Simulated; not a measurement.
Consider AlP (slab).

Input file:

```
crystal:
  lattice:
    - [3.8738995424, 0.0, 0.0]
    - [-1.9369497712, 3.3548954154, 0.0]
    - [0.0, 0.0, 24.1168078952]
  atoms:
    - { symbol: P, position: [0.0, 0.0, 0.3524512878] }
    - { symbol: Al, position: [0.3333333333, 0.6666666667, 0.3852398905] }
    - { symbol: P, position: [0.3333333333, 0.6666666667, 0.4836056986] }
    - { symbol: Al, position: [0.6666666667, 0.3333333333, 0.5163943014] }
    - { symbol: P, position: [0.6666666667, 0.3333333333, 0.6147601095] }
    - { symbol: Al, position: [0.0, 0.0, 0.6475487122] }
basis:
  ecutwfc: 500
kpoints:
  mp_grid: { grid: [9, 9, 1] }
hamiltonian:
  xc: r2scan
scf:
  occupations: { method: gaussian, width: 0.05 }
output:
  forces: true
  eigenvalues: true
  write_density: true
  write_potential: true
  elf: true
  volumetric_format: npy
relax:
  adjacent_minimum: "off"
  f_tol: 0.03
  max_steps: 70
  constraints: [{ sites: [0, 1, 2] }]
efield:
  axis: 3
  dipole_correction: true
  ramp_width: 0.04
```

Launched as:

```sh
dft run input.yaml --threads 2 --pin off --max-ram 5120MiB --backend cpu --events-out ev --progress --plain --runs-dir out
```

The fields are those of the run's last geometry, not of the input's.

Relaxed with some atoms held in place (force components of up to 1.2 eV/Å remain on those).

Method: DFT r2SCAN, scalar-relativistic, plane waves, PAW.

Q: Predict the valence pseudo-density and electron localisation function between the atoms.

A: Al–P (2.51 Å): ρ is about 0.39 e/Å³ halfway; the ELF peaks at about 0.90 between the atoms.

Q: Metal or insulator at this level of theory?

A: It has no gap at the Fermi level at this level of theory.

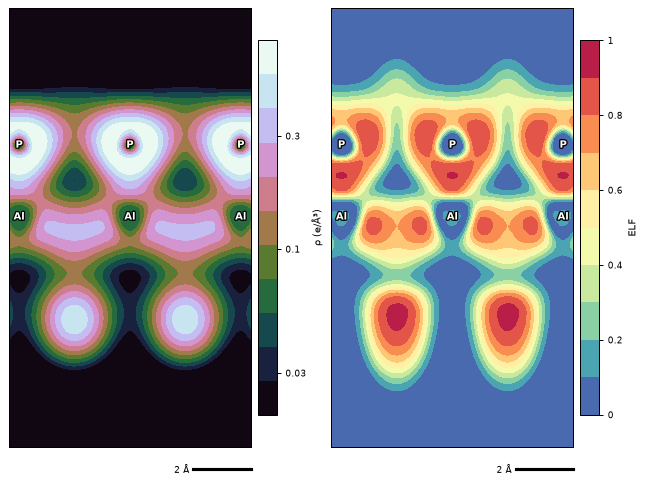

Computed valence pseudo-density and electron localisation function on the (010) plane of the calculation cell, a cut from vacuum to vacuum, in this order. 

Core electrons are frozen (PAW), and the valence fields are smoothed inside the atomic spheres.
